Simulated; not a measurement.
## Geometry relaxation of Pt (part 2 of 2)

Continued. System: Pt (slab, 3 atoms in the cell). Method: DFT PBE, scalar-relativistic, plane waves, PAW, PAW set soft_1, no spin polarisation; cutoff 420 eV, 10×10×1 k-mesh, Gaussian smearing of 0.1 eV. The structure derives from an entry of the Crystallography Open Database. The input holds or restrains some coordinates.

Geometry of the input (Å; fractional positions):
```
2.8072  0.0000  0.0000
0.0000  2.8072  0.0000
0.0000  0.0000  17.9699
Pt 0.5000  0.5000  0.3895
Pt 0.0000  0.0000  0.5000
Pt 0.5000  0.5000  0.6105
```

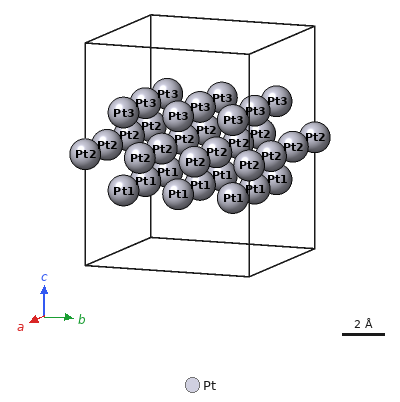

**Figure 1.** The geometry at step 2 of the log (spheres-only view of the 3 × 3 repeat of the cell, with the vacuum cut short, seen slightly off an axis; atoms are numbered from 1 in the order of the input).

**Log, continued**
```
relax step   3: F+E_penalty+E_count = -37572.31026447 eV  Δ(F+E_penalty+E_count) = -1.160e-2 eV  max|allowed force component| = 1.779e-2 eV/Å  Δτ_max = 0.0762 Å  (8 SCF iters, dr2 threshold 7.17e-6 eV, accepted)
iter 1 solved again at ethr=2.48e-9 eV; its pass at ethr=3.10e-3 eV (dr2=1.34e-6 eV) is discarded
SCF iter   1: F=—  HF=-37572.310254 eV  |F-HF|=—  |Δ(HF+E_count)|=         —  Δρ=2.15e-5  dr2=1.34e-6  ethr=2.48e-9  p=0.000 e·Å  D=3.83e-5 V/Å  ΔV_dip=-0.00 eV  dr2_dipole=2.32e-8  V_vac-E_F(+/−)=5.69/5.69 eV  ⟨swp⟩=1.0  Hψ=1890  notcnv=0
efield: sawtooth ramp at fractional position 0.9800 (handed on by an earlier solve), width 0.0400; the density the first Hamiltonian is built on has a dipole p = 0.000 e·Å; the dipole correction subtracts the counter field D = 3.83e-5 V/Å, which shifts the + side's vacuum level by -0.00 eV against the − side's; the planar-averaged density in the ramp window peaks in size at 7.2e-6 e/Å³
preconditioner: auto → LDOS  [metal: Δε(μ)=0.006 eV  Ē_g=7.132 eV  σ=0.100 eV  W_gap=0.03  n_scr=24 (ndim 8)  ℏωp=17.1 eV  f_vac=0.591  D(μ)=5.79/eV (n_scr^D=50)  β→1.0]
SCF iter   2: F=—  HF=-37572.310266 eV  |F-HF|=—  |Δ(HF+E_count)|=   1.16e-5  Δρ=1.40e-5  dr2=1.51e-6  ethr=2.48e-9  p=-0.000 e·Å  D=-2.22e-5 V/Å  ΔV_dip=0.00 eV  dr2_dipole=1.09e-7  V_vac-E_F(+/−)=5.69/5.69 eV  ⟨swp⟩=2.0  Hψ=990  notcnv=0
SCF iter   3: F=—  HF=-37572.310266 eV  |F-HF|=—  |Δ(HF+E_count)|=   1.06e-7  Δρ=8.92e-6  dr2=2.39e-7  ethr=2.48e-9  p=0.000 e·Å  D=1.88e-5 V/Å  ΔV_dip=-0.00 eV  dr2_dipole=2.00e-9  V_vac-E_F(+/−)=5.69/5.69 eV  ⟨swp⟩=2.0  Hψ=975  notcnv=0
SCF iter   4: F=-37572.310266 eV  HF=-37572.310266 eV  |F-HF|=3.50e-9  |Δ(HF+E_count)|=   6.38e-8  Δρ=2.78e-6  dr2=1.79e-8  ethr=1.85e-10  p=0.000 e·Å  D=1.37e-5 V/Å  ΔV_dip=-0.00 eV  dr2_dipole=8.43e-11  V_vac-E_F(+/−)=5.69/5.69 eV  ⟨swp⟩=5.3  Hψ=2974  notcnv=0
SCF 4 converged in 4 iterations: F = -37572.310266 eV  dr2 = 1.79e-8
relax step   4: F+E_penalty+E_count = -37572.31026556 eV  Δ(F+E_penalty+E_count) = -1.089e-6 eV  max|allowed force component| = 1.775e-2 eV/Å  Δτ_max = 0.0000 Å  (4 SCF iters, accepted)
```

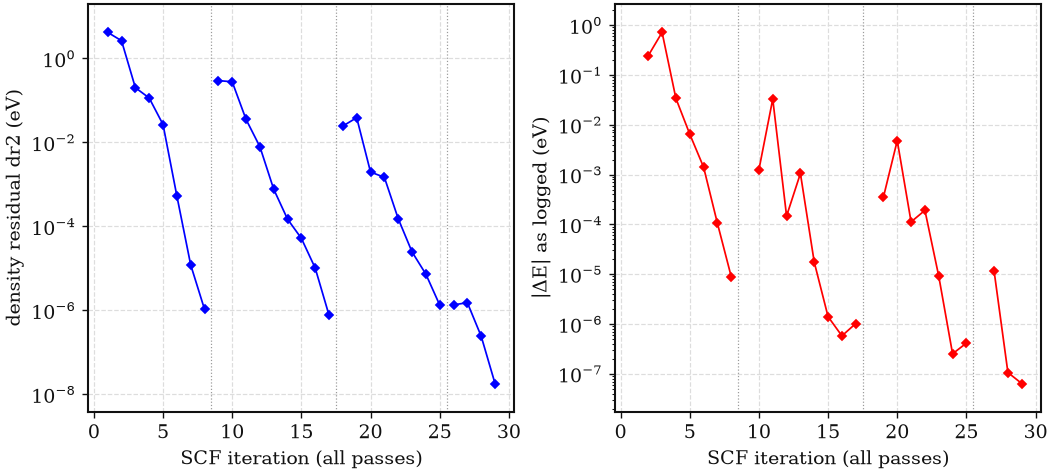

**Figure 2.** Convergence of the self-consistent field: density residual dr2 and size of the energy change against the SCF iteration. The dotted lines part the SCF passes of the relaxation: geometry steps, rejected trials and re-solves on a re-selected basis. The passes take 8, 9, 8 and 4 iterations.

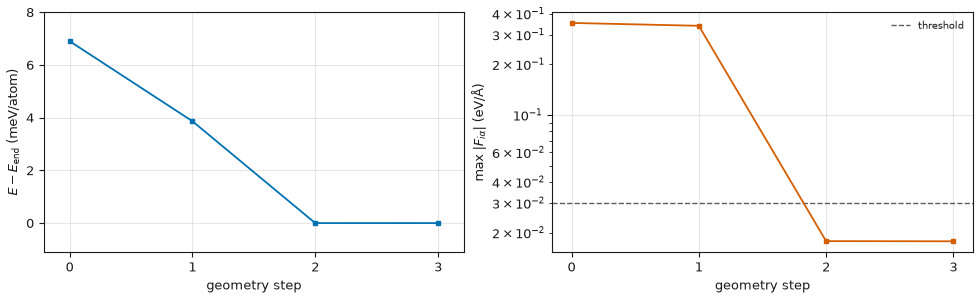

**Figure 3.** Progress of the restrained relaxation, step by step (the first geometry is step 0 here and step 1 in the log).

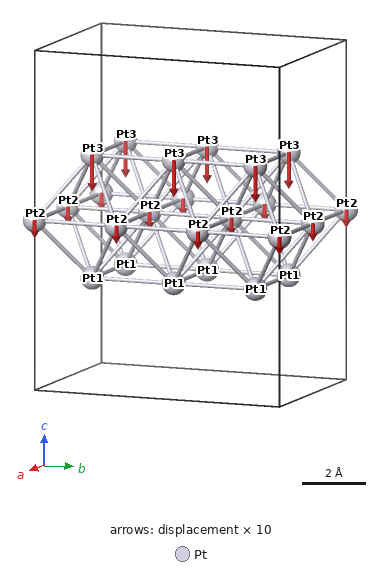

**Figure 4.** The starting structure with the displacements as red arrows, magnified 10 times (ball-and-stick view of the 2 × 3 repeat of the cell, with the vacuum cut short, seen slightly off an axis). The atom that moves furthest is Pt3 (0.12 Å). The cell stays as it was. Among the contacts that change: Pt1–Pt2 2.807 → 2.766 Å. The energy falls by 6.9 meV per atom in 3 geometry steps. Largest force component: 0.35 eV/Å at the start, 0.018 eV/Å at the end. (Atoms are counted from 1 in the order of the input.)

```
SCF converged after 4 iterations
Free energy (F): -37572.310266 eV
Harris-Foulkes:  -37572.310266 eV  (|F-HF|=3.50e-9)
Internal energy: -37572.281298 eV  (E = F + TS)
E sigma→0 (E₀):  -37572.295782 eV
Entropy (-TS):   -0.028968 eV (-9.656 meV/atom)
Fermi energy:    3.566506 eV
Dipole field:    D = -0.000001 V/Å  (p = -0.000001 e·Å, saw-weighted, corrected)
Work function:   Φ+ = 5.6879 eV   Φ− = 5.6879 eV
Levels:          The Fermi level and band energies are counted from a zero that moves with the ramp; work functions are not
--- Per-component energies (eV) ---
  E_band       = -1427.498697
  E_kinetic    = 1786.442066
  E_local      = -52004.631292  (includes V_loc(G=0)·N_el)
  E_nonlocal   = 611.958382
  E_hartree    = 24970.101874
  E_xc         = -693.216838
  E_vxc        = -808.835959  (∫ρ·V_xc dr)
  E_paw        = -28451.538307  (= ΣΔE_a)
  E_vpaw       = -952.649348  (= ΣTr[D̂ρ^β])
  E_aug_tail   = 0.003488  (compensation charges beyond the density's cutoff)
  E_efield     = 0.000000  (sawtooth field / dipole correction)
  E_vefield    = -0.000003  (∫n·V_field dr)
  E_ewald      = 16208.599328
  E_smearing   = -0.028968  (= −TS)
  E_closure    = -0.000000  (closes the sum)
  Σ components = -37572.310266   (vs F -37572.310266, Δ=0.00e0)
--- Forces (eV/Å), atoms counted from 1 ---
  atom   1  Pt     0.00000000     0.00000000    -0.00862218
  atom   2  Pt     0.00000000     0.00000000    -0.00912246
  atom   3  Pt    -0.00000000     0.00000000     0.01774604
  max |Σ_I F_I| component: 1.40e-6 eV/Å
--- Band table (eV; the first three rows and the last of 21) ---
  k-point 0: bands = ["-95.0186", "-94.3488", "-94.3469", "-49.2752", "-49.0290", "-49.0290", "-48.4673", "-48.4673", "-48.4586", "-48.4586", "-48.3555", "-48.3248", "-5.3025", "-2.7870", "-2.6566", "-2.3738", "-1.0525", "-0.1269", "0.4724", "0.4724", "1.3691", "1.9182", "2.2361", "2.2823", "2.2823", "3.1986", "3.3926", "3.6518", "3.7097", "3.7097", "5.6842", "8.9562", "9.6246"]
  k-point 1: bands = ["-95.0177", "-94.3479", "-94.3461", "-49.2730", "-49.0519", "-49.0265", "-48.4862", "-48.4807", "-48.4656", "-48.4578", "-48.3505", "-48.3252", "-5.0624", "-2.6051", "-2.4885", "-2.2017", "-0.9511", "-0.0090", "0.3229", "0.5016", "1.5058", "1.7010", "1.7884", "2.0644", "2.5637", "2.9635", "3.1302", "3.5247", "3.8015", "3.9641", "6.4781", "9.1414", "9.8588"]
  k-point 2: bands = ["-95.0153", "-94.3456", "-94.3438", "-49.2681", "-49.1109", "-49.0201", "-48.5383", "-48.5340", "-48.4613", "-48.4555", "-48.3388", "-48.3269", "-4.4177", "-2.3547", "-2.2103", "-1.5767", "-0.4422", "0.1784", "0.2930", "0.5538", "1.1718", "1.2555", "1.4054", "2.1841", "2.5134", "2.6013", "2.6875", "3.3947", "3.8251", "4.9148", "7.8263", "9.6849", "10.5489"]
  k-point 20: bands = ["-94.9998", "-94.3304", "-94.3287", "-49.2350", "-49.2350", "-49.2082", "-48.6633", "-48.6633", "-48.6447", "-48.6447", "-48.3155", "-48.3126", "-2.6471", "-2.2207", "-2.0873", "-2.0873", "-1.1288", "0.1202", "0.1202", "2.3831", "2.8414", "2.8414", "2.9694", "3.4029", "3.9088", "4.4107", "4.4139", "7.1877", "7.1877", "10.9428", "10.9428", "11.1465", "11.2276"]
--- Relaxed structure (4 steps of the walk, 4 accepted, 0 SCFs on fresh bases) ---
  F+E_penalty+E_count = -37572.31026556 eV   max|allowed force component| = 1.775e-2 eV/Å
  atoms:
    - { symbol: Pt, position: [0.5, 0.5, 0.38953964739999997] }
    - { symbol: Pt, position: [-5.574373432359522e-35, 0.0, 0.4967395046314718] }
    - { symbol: Pt, position: [0.5, 0.5, 0.6038638121847865] }
```

**Trajectory as extended XYZ (Å, eV, eV/Å), 4 frames, from step=1 to step=4**
```
3
Lattice="2.8072 0.0000 0.0000 0.0000 2.8072 0.0000 0.0000 0.0000 17.9699" Properties=species:S:1:pos:R:3:forces:R:3 step=1 energy=-37572.28955
Pt    1.4036    1.4036    7.0000    0.0000   0.0000   0.3523
Pt    0.0000    0.0000    8.9850    0.0000   0.0000   0.0000
Pt    1.4036    1.4036   10.9699    0.0000   0.0000  -0.3524
3
Lattice="2.8072 0.0000 0.0000 0.0000 2.8072 0.0000 0.0000 0.0000 17.9699" Properties=species:S:1:pos:R:3:forces:R:3 step=2 energy=-37572.29867
Pt    1.4036    1.4036    7.0000    0.0000   0.0000  -0.2415
Pt    0.0000    0.0000    8.8941    0.0000   0.0000  -0.0971
Pt    1.4036    1.4036   10.7752    0.0000   0.0000   0.3388
3
Lattice="2.8072 0.0000 0.0000 0.0000 2.8072 0.0000 0.0000 0.0000 17.9699" Properties=species:S:1:pos:R:3:forces:R:3 step=3 energy=-37572.31026
Pt    1.4036    1.4036    7.0000    0.0000   0.0000  -0.0090
Pt    0.0000    0.0000    8.9264    0.0000   0.0000  -0.0089
Pt    1.4036    1.4036   10.8514    0.0000   0.0000   0.0178
3
Lattice="2.8072 0.0000 0.0000 0.0000 2.8072 0.0000 0.0000 0.0000 17.9699" Properties=species:S:1:pos:R:3:forces:R:3 step=4 energy=-37572.31027
Pt    1.4036    1.4036    7.0000    0.0000   0.0000  -0.0086
Pt    0.0000    0.0000    8.9264    0.0000   0.0000  -0.0091
Pt    1.4036    1.4036   10.8514    0.0000   0.0000   0.0177
```

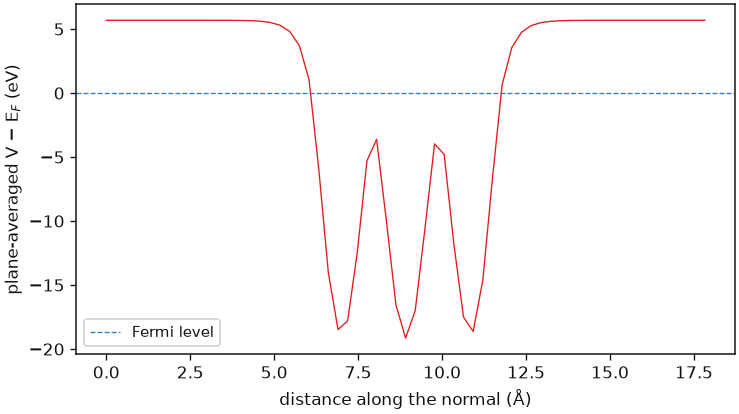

**Figure 5.** Plane average of the electrostatic potential energy of an electron across the cell, from the Fermi level. The vacuum level lies 5.69 eV above the Fermi level.

Timing: a run of the PBE relaxation behind this (3 atoms in its input) took 36 s on one thread of Intel Xeon Platinum 8259CL (Skylake/Cascade Lake), with a peak memory of 0.43 GiB. Command: `dft run input.yaml --threads 1 --pin off --max-ram 3072MiB --backend cpu --events-out ev --progress --plain --runs-dir out`. The host was shared, and the program was a development build.
